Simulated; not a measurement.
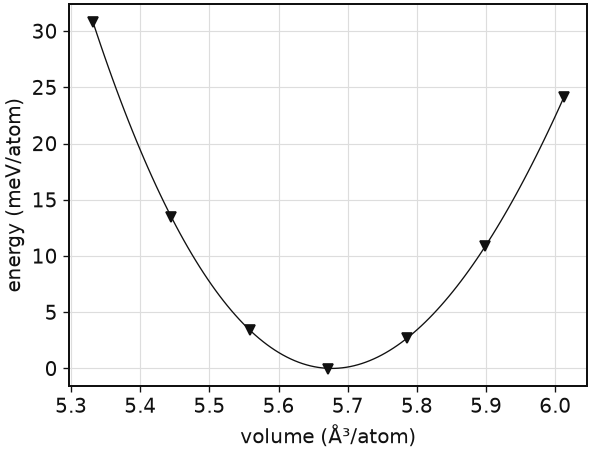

The figure shows the energy against volume.

How it was computed, with an electronic-structure code: plane-wave DFT, no spin polarisation; energies at scaled volumes of the given cell, shape and fractions fixed, counted from the fit's minimum, third-order Birch-Murnaghan fit. Level: BLYP with D4.

For which of these solids was it computed?
A. BAs, F-43m (No. 216)
B. C, Fd-3m (No. 227)
C. CdSe, F-43m (No. 216)

Answer. B, C: energy from −0.01 meV/atom to 30.80 meV/atom, V0 5.677 Å³/atom, B0 426 GPa. The others give: CdSe, energy from 0.05 meV/atom to 19.45 meV/atom, V0 29.03 Å³/atom, B0 47.9 GPa; BAs, energy from 0.41 meV/atom to 23.96 meV/atom, V0 13.51 Å³/atom, B0 134 GPa.

For BAs, limits of the calculation: the functional was run on potentials made for another functional.

For C, limits of the calculation: the functional was run on potentials made for another functional.

For CdSe, limits of the calculation: the functional was run on potentials made for another functional.

Cost: 3 timed runs behind this (BLYP+D4 equation of state; inputs of 2 atoms) took 7.2 to 11 s of wall time each, on 2 threads of various AMD EPYC and Intel Xeon processors. The hosts were shared with other jobs. The program was a development build.
